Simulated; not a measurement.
Run report: WO3, single-point calculation (part 2 of 2)

WO3 (32 atoms in the cell); DFT PBE+U, scalar-relativistic, plane waves, PAW, Ueff = 6.2 eV on W d, no spin polarisation; cutoff 420 eV, 2×2×2 k-mesh, Gaussian smearing of 0.01 eV. The structure derives from a Materials Project entry. It belongs to a series of runs on one base structure; here: the perfect crystal in a cell of 32 atoms.

### Output, continued
```
  k-point 1: bands = ["-69.7358", "-69.7358", "-69.7355", "-69.7355", "-69.7349", "-69.7349", "-69.7349", "-69.7349", "-33.9069", "-33.9069", "-33.9035", "-33.9035", "-33.9022", "-33.9022", "-33.8988", "-33.8988", "-33.8730", "-33.8730", "-33.8697", "-33.8697", "-33.8697", "-33.8697", "-33.8664", "-33.8664", "-33.8459", "-33.8459", "-33.8427", "-33.8427", "-33.8411", "-33.8411", "-33.8379", "-33.8379", "-12.1242", "-12.1242", "-11.7531", "-11.7531", "-11.7432", "-11.7432", "-11.3676", "-11.3676", "-11.0527", "-11.0527", "-10.9940", "-10.9940", "-10.9922", "-10.9922", "-10.9892", "-10.9892", "-10.3654", "-10.3654", "-10.3544", "-10.3544", "-10.3309", "-10.3309", "-10.3198", "-10.3198", "-0.9478", "-0.9478", "-0.9084", "-0.9084", "-0.8990", "-0.8990", "-0.7937", "-0.7937", "0.9671", "0.9671", "1.0016", "1.0016", "1.0848", "1.0848", "1.0851", "1.0851", "1.1938", "1.1938", "1.5845", "1.5845", "1.5965", "1.5965", "1.6727", "1.6727", "1.6848", "1.6848", "2.8511", "2.8511", "2.8567", "2.8567", "2.8734", "2.8734", "2.8794", "2.8794", "3.1502", "3.1502", "3.1585", "3.1585", "3.8502", "3.8502", "3.8578", "3.8578", "4.0327", "4.0327", "4.0383", "4.0383", "4.0434", "4.0434", "4.1239", "4.1239", "4.1309", "4.1309", "4.4406", "4.4406", "4.4517", "4.4517", "4.7904", "4.7904", "4.9945", "4.9945", "4.9974", "4.9974", "5.4831", "5.4831", "5.4900", "5.4900", "5.5228", "5.5228", "5.5289", "5.5289", "6.0990", "6.0990", "7.1704", "7.1704", "8.8855", "8.8855", "8.8985", "8.8985", "8.9102", "8.9102", "8.9234", "8.9234", "10.2954", "10.2954", "10.2992", "10.2992", "10.6786", "10.6786", "10.6909", "10.6909", "10.7356", "10.7356", "10.7487", "10.7487", "11.3758", "11.3758", "11.4625", "11.4625", "12.5059", "12.5059", "12.5103", "12.5103", "13.1749", "13.1749"]
  k-point 2: bands = ["-69.7357", "-69.7357", "-69.7357", "-69.7357", "-69.7357", "-69.7348", "-69.7348", "-69.7344", "-33.9087", "-33.9052", "-33.9052", "-33.9018", "-33.9005", "-33.9005", "-33.8971", "-33.8971", "-33.8717", "-33.8717", "-33.8717", "-33.8717", "-33.8710", "-33.8710", "-33.8710", "-33.8710", "-33.8443", "-33.8443", "-33.8443", "-33.8443", "-33.8395", "-33.8395", "-33.8364", "-33.8364", "-11.9942", "-11.8686", "-11.8686", "-11.8686", "-11.8686", "-11.6580", "-11.6580", "-11.3657", "-11.0810", "-11.0810", "-11.0810", "-11.0810", "-10.9047", "-10.9047", "-10.9047", "-10.9047", "-10.3728", "-10.3479", "-10.3479", "-10.3368", "-10.3368", "-10.3143", "-10.3143", "-10.3031", "-0.9542", "-0.9542", "-0.9473", "-0.9395", "-0.9119", "-0.8059", "-0.8059", "-0.6588", "0.8910", "0.8910", "0.8910", "0.8910", "0.9575", "0.9575", "1.0346", "1.0465", "1.0465", "1.1191", "1.1191", "1.1191", "1.1191", "2.2922", "2.2922", "2.2922", "2.2922", "2.8321", "2.8321", "2.8668", "2.8668", "2.8816", "2.8816", "2.8851", "2.8851", "2.8851", "2.8851", "3.2787", "3.2787", "3.6136", "3.6136", "3.6136", "3.6136", "3.6542", "3.6929", "3.6929", "4.1562", "4.1562", "4.1562", "4.1562", "4.1965", "4.1965", "4.1996", "4.1996", "4.3693", "4.3693", "4.3693", "4.3693", "4.4316", "4.4316", "4.4316", "4.4316", "4.6460", "4.9991", "4.9991", "5.3557", "5.3557", "5.3557", "5.3557", "6.0932", "6.0932", "6.0963", "6.1045", "6.1045", "7.1763", "8.8309", "8.8309", "8.8309", "8.8309", "8.9894", "8.9894", "8.9894", "8.9894", "9.6399", "9.6399", "9.6399", "9.6399", "10.2879", "10.2879", "10.2951", "10.2951", "10.3105", "10.3105", "11.3867", "11.4262", "11.4262", "11.4920", "11.5030", "11.5030", "12.3227", "12.3227", "12.3227", "12.3227", "12.8004", "12.8004", "14.2734"]
  k-point 3: bands = ["-69.7359", "-69.7359", "-69.7357", "-69.7357", "-69.7354", "-69.7354", "-69.7354", "-69.7354", "-33.8926", "-33.8926", "-33.8926", "-33.8926", "-33.8904", "-33.8904", "-33.8900", "-33.8900", "-33.8767", "-33.8767", "-33.8744", "-33.8744", "-33.8744", "-33.8744", "-33.8721", "-33.8721", "-33.8496", "-33.8496", "-33.8493", "-33.8493", "-33.8472", "-33.8472", "-33.8472", "-33.8472", "-11.9324", "-11.9324", "-11.6278", "-11.6278", "-11.6278", "-11.6278", "-11.2406", "-11.2406", "-11.0973", "-11.0973", "-10.9765", "-10.9765", "-10.9765", "-10.9765", "-10.9609", "-10.9609", "-10.5824", "-10.5824", "-10.5596", "-10.5596", "-10.5596", "-10.5596", "-10.5060", "-10.5060", "-0.4278", "-0.4278", "-0.3570", "-0.3570", "-0.3570", "-0.3570", "-0.2162", "-0.2162", "0.9894", "0.9894", "1.0726", "1.0726", "1.0726", "1.0726", "1.1578", "1.1578", "1.3234", "1.3234", "1.7908", "1.7908", "1.7908", "1.7908", "1.8590", "1.8590", "1.8602", "1.8602", "2.3587", "2.3587", "2.3607", "2.3607", "2.3670", "2.3670", "2.3670", "2.3670", "2.7002", "2.7002", "2.7002", "2.7002", "3.1207", "3.1207", "3.2072", "3.2072", "3.2498", "3.2498", "3.2498", "3.2498", "3.8972", "3.8972", "4.6627", "4.6627", "4.7111", "4.7111", "4.7111", "4.7111", "4.8825", "4.8825", "4.8825", "4.8825", "4.8979", "4.8979", "5.1300", "5.1300", "5.4345", "5.4345", "5.4535", "5.4535", "5.5172", "5.5172", "5.5172", "5.5172", "5.8595", "5.8595", "8.1497", "8.1497", "9.0495", "9.0495", "9.1051", "9.1051", "9.1051", "9.1051", "9.1416", "9.1416", "9.9889", "9.9889", "9.9889", "9.9889", "10.3301", "10.3301", "10.3794", "10.3794", "10.3794", "10.3794", "10.4586", "10.4586", "10.9354", "10.9354", "12.5898", "12.5898", "13.3859", "13.3859", "13.3859", "13.3859", "13.8511", "13.8511"]
Occupation matrices written to [file]
```

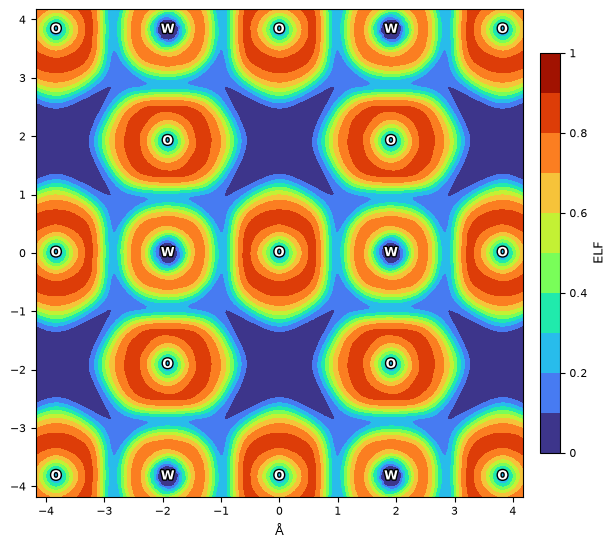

ELF on the (001) plane of the calculation cell. Atoms in the plane: W and O. W–O (1.91 Å): the ELF peaks at about 0.80 in the valence shell of O, 0.6 Å from its nucleus, and drops to about 0.25 between the two atoms. The strong features right at W lie inside the PAW spheres (semicore, d or f shells) and say nothing about bonding. The fields are those of the smooth PAW valence density.

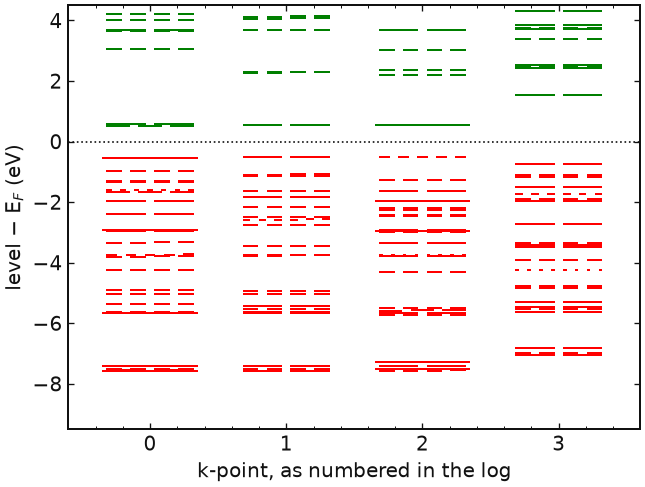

Kohn–Sham levels near the Fermi level (dotted) at the few k-points that the log prints; levels within 0.02 eV of each other stand side by side. Among these points the highest filled and lowest empty levels are 1.02 eV apart, which is the gap on the mesh.

This output came from the following input.

### The input
```yaml
crystal:
  lattice:
    - [0.0, -7.6543932698, 0.0]
    - [0.0, -3.8271966349, 7.6543932698]
    - [-7.6543932698, -3.8271966349, 0.0]
  atoms:
    - { symbol: W, position: [0.0, 0.5, 0.5] }
    - { symbol: W, position: [0.75, 0.0, 0.5] }
    - { symbol: W, position: [0.5, 0.5, 0.5] }
    - { symbol: W, position: [0.25, 0.0, 0.5] }
    - { symbol: W, position: [0.0, 0.0, 1.0] }
    - { symbol: W, position: [0.75, 0.5, 1.0] }
    - { symbol: W, position: [0.5, 0.0, 1.0] }
    - { symbol: W, position: [0.25, 0.5, 1.0] }
    - { symbol: O, position: [0.125, 0.25, 0.5] }
    - { symbol: O, position: [0.875, 0.75, 0.5] }
    - { symbol: O, position: [0.625, 0.25, 0.5] }
    - { symbol: O, position: [0.375, 0.75, 0.5] }
    - { symbol: O, position: [0.125, 0.75, 1.0] }
    - { symbol: O, position: [0.875, 0.25, 1.0] }
    - { symbol: O, position: [0.625, 0.75, 1.0] }
    - { symbol: O, position: [0.375, 0.25, 1.0] }
    - { symbol: O, position: [0.5, 0.5, 0.0] }
    - { symbol: O, position: [0.25, 0.0, 0.0] }
    - { symbol: O, position: [0.0, 0.5, 0.0] }
    - { symbol: O, position: [0.75, 0.0, 0.0] }
    - { symbol: O, position: [0.5, 0.0, 0.5] }
    - { symbol: O, position: [0.25, 0.5, 0.5] }
    - { symbol: O, position: [0.0, 0.0, 0.5] }
    - { symbol: O, position: [0.75, 0.5, 0.5] }
    - { symbol: O, position: [0.875, 0.0, 0.25] }
    - { symbol: O, position: [0.625, 0.5, 0.25] }
    - { symbol: O, position: [0.375, 0.0, 0.25] }
    - { symbol: O, position: [0.125, 0.5, 0.25] }
    - { symbol: O, position: [0.875, 0.5, 0.75] }
    - { symbol: O, position: [0.625, 0.0, 0.75] }
    - { symbol: O, position: [0.375, 0.5, 0.75] }
    - { symbol: O, position: [0.125, 0.0, 0.75] }
basis:
  ecutwfc: 420
  xc_grid: 2
kpoints:
  mp_grid: { grid: [2, 2, 2], shift: [0.0, 0.0, 0.0] }
hamiltonian:
  xc: pbe
  hubbard: { sites: [{ species: W, l: d, u_eff: 6.2 }] }
scf:
  occupations: { method: gaussian, width: 0.01 }
output:
  forces: true
  stress: true
  eigenvalues: true
  write_density: true
  write_potential: true
  elf: true
  volumetric_format: npy
```

Command:
```bash
dft run input.yaml --threads 4 --pin off --max-ram 6144MiB --backend cpu --events-out ev --progress --plain --runs-dir out
```

### Key numbers

| quantity | value |
| --- | --- |
| outcome | converged |
| space group (tolerance 0.01 Å) | Pm-3m (221) |
| electrons treated | 256 |
| free energy | −96649.0732 eV |
| Fermi energy | 6.616 eV |
| gap on the k-point mesh | 1.02 eV |
| pressure | 0.02 GPa |
| largest force (length of the vector) | under 0.001 eV/Å |
| hardware | 4 threads of AMD EPYC (Zen 5), 16 GiB of memory available, shared host |
| wall time | 3.5 s (CPU time 11 s) |
| peak memory | 1.6 GiB |

Spin–orbit coupling is left out, which matters for W.
